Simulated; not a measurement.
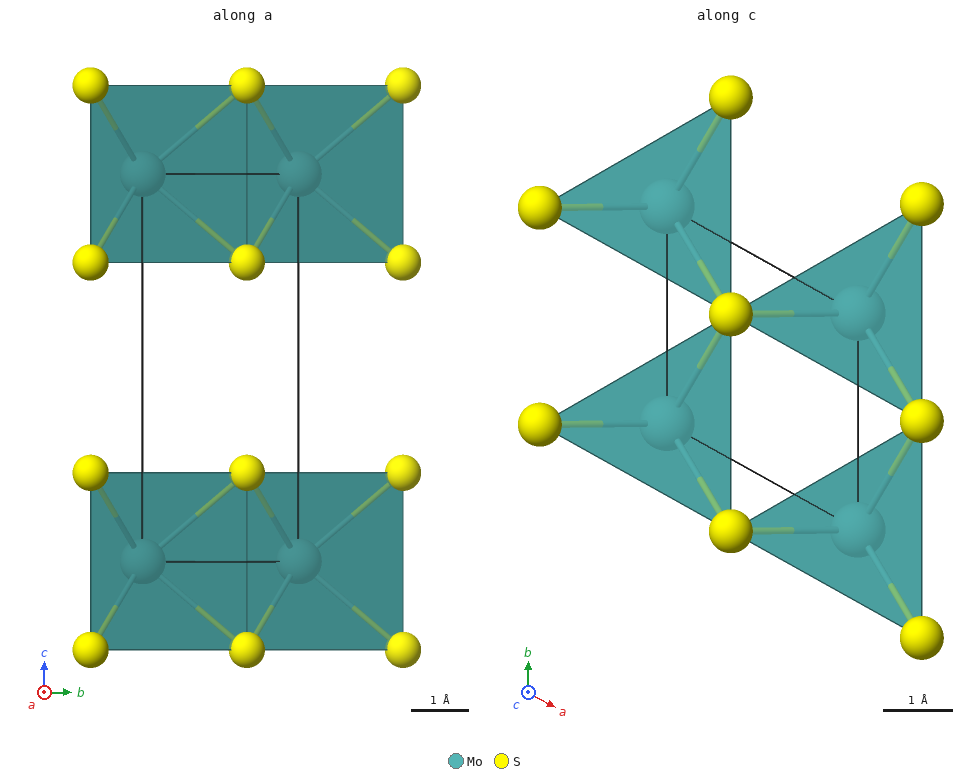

The crystal in a polyhedral representation, seen along the a axis and along the c axis. The simulation cell is drawn as a box. A few atoms beyond the faces are included.

Input for the calculation:
```yaml
crystal:
  lattice:
    - [3.170960904, 0.0304412247, 0.0]
    - [-1.5591175781, 2.730912085, 0.0]
    - [0.0, 0.0, 6.8100252139]
  atoms:
    - { symbol: Mo, position: [-0.0011433648, 5.78866e-05, 0.0] }
    - { symbol: S, position: [0.3339050157, 0.6666377234, 0.2285222344] }
    - { symbol: S, position: [0.3339050157, 0.6666377234, 0.7714777656] }
kpoints:
  mp_grid: { grid: [12, 12, 4] }
  band_path:
    path:
      - [0.0, 0.0, 0.0]
      - [0.5, 0.0, 0.0]
      - [0.3333333333, 0.3333333333, 0.0]
      - [0.0, 0.0, 0.5]
      - [0.5, 0.0, 0.5]
      - [0.3333333333, 0.3333333333, 0.5]
      - [0.333333, 0.328125, 0.0]
    npoints: 1
hamiltonian:
  xc: pbe
scf:
  occupations: { method: fermi_dirac, width: 0.02 }
  n_extra_bands: 4
output:
  forces: true
  stress: true
  eigenvalues: true
  write_density: true
  write_potential: true
  elf: true
  volumetric_format: npy
```
Run as:
```sh
dft run input.yaml --threads 4 --pin off --max-ram 4608MiB --backend cpu --events-out ev --progress --plain --runs-dir out
```

Computational set-up: DFT, PBE, plane waves, PAW, a cutoff energy of 420 eV, k-points on a 12×12×4 grid, Fermi-Dirac smearing of 0.02 eV, no spin polarisation.

**Does it come out as a metal, or with a gap?**

A semiconductor at this level, with a gap of 1.27 eV, indirect; the smallest direct gap is 1.68 eV.

**What pressure does the calculation give for this cell?**

The computed pressure is 2.1 GPa (compressed: it would expand). The stress isn't hydrostatic: its largest component is 2.8 GPa in size.

The structure comes from a structure listed in the Materials Project. The cell was then strained or its atoms displaced on purpose. A calculation with the program used it as input.

Timing: the PBE single point behind this (3 atoms in its input) took 6.2 s of wall time on 4 threads of Arm Neoverse V2, with a peak memory of 0.53 GiB. The host was shared with other jobs. The program was a development build.
